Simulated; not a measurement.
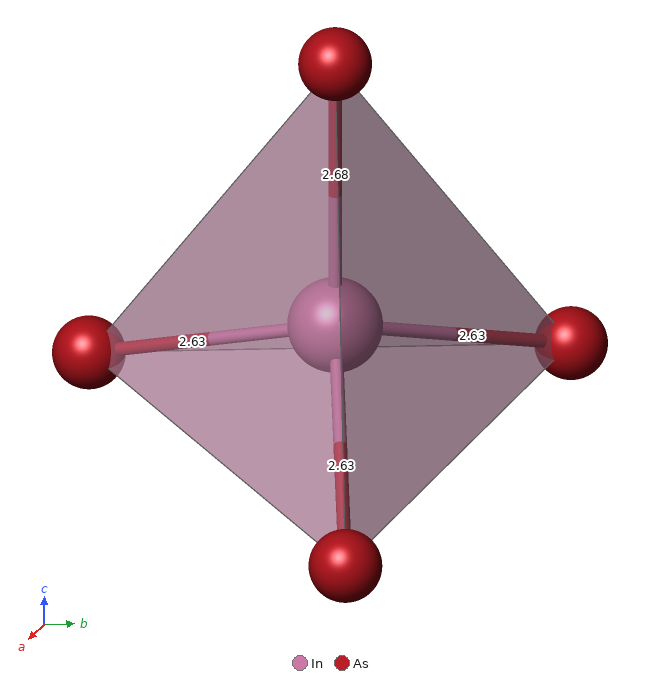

The InAs4 unit about In in InGaAs₂. Origin: the end point of a relaxation with DFT PBE, scalar-relativistic, plane waves, PAW.

InGaAs2, space group R3m:H (No. 160), a = 4.221 Å, b = 4.221 Å, c = 20.741 Å, α = 90.00°, β = 90.00°, γ = 120.00°

```csv
site,Wyckoff,x,y,z
In,3a,0.3333,0.6667,0.0422
Ga,3a,0.6667,0.3333,0.2085
As1,3a,0.6667,0.3333,0.3282
As2,3a,0.3333,0.6667,0.1712
```

Question: Give the distortion indices.

Answer: It is closest to the tetrahedron.

```tsv
measure	value
mean bond length	2.639 Å
bond-length distortion index (Baur)	0.007
effective coordination number (Hoppe)	3.99
shape measure against the tetrahedron	0.09
shape measure against the see-saw	9.19
centre off the ligands' centroid by	0.07 Å
polyhedral volume	9.40 Å³
quadratic elongation	1.002
bond-angle variance	7.6 deg²
τ4	0.97
```
